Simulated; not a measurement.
The structure in question:

```
CELL_PARAMETERS angstrom
3.43258 0.00000 0.00000
0.00000 3.43258 0.00000
0.00000 0.00000 3.43258
ATOMIC_POSITIONS crystal
Ho 0.00000 0.00000 0.00000
Rh 0.50000 0.50000 0.50000
```

> Before looking at a picture, describe the arrangement of atoms.

The solid is HoRh. The structure has Pm-3m (No. 221) symmetry and a primitive cubic lattice. Structure type: caesium chloride (CsCl, B2) type. Cell content: 1 Ho, 1 Rh, that is 1 formula unit. About every Ho there are eight Rh in a cubic arrangement at 2.97 Å. Around each Rh lie eight Ho in a cubic arrangement at 2.97 Å. The bonds build a three-dimensional framework.

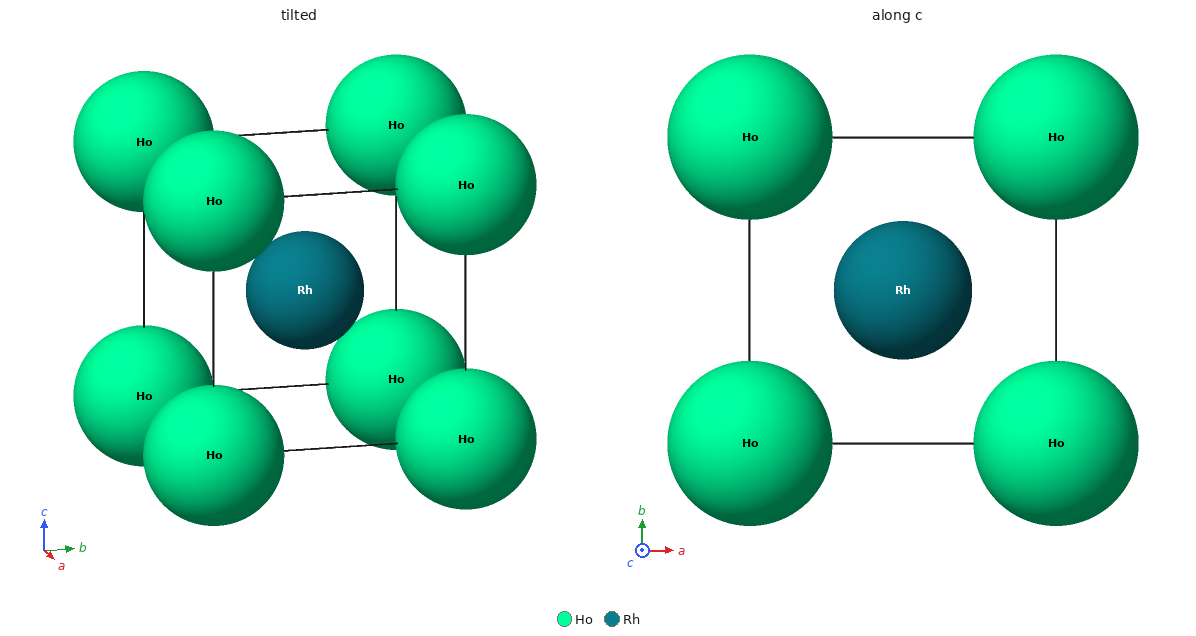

Shown here is a spheres-only view of the crystal, taken slightly off an axis and along the c axis. The conventional unit cell is drawn as a box.

The initial geometry was a structure as deposited in the Crystallography Open Database. The cell was then strained or its atoms displaced on purpose. The program was used for an electronic-structure calculation on it.

At this level of theory the cell isn't at rest (stretched, at -11 GPa), so its distances can differ from those at equilibrium, the more so the softer the solid.

Cost: the run behind this (2 atoms in its input) took 59 s on one thread (processor not recorded). The program was a development build.
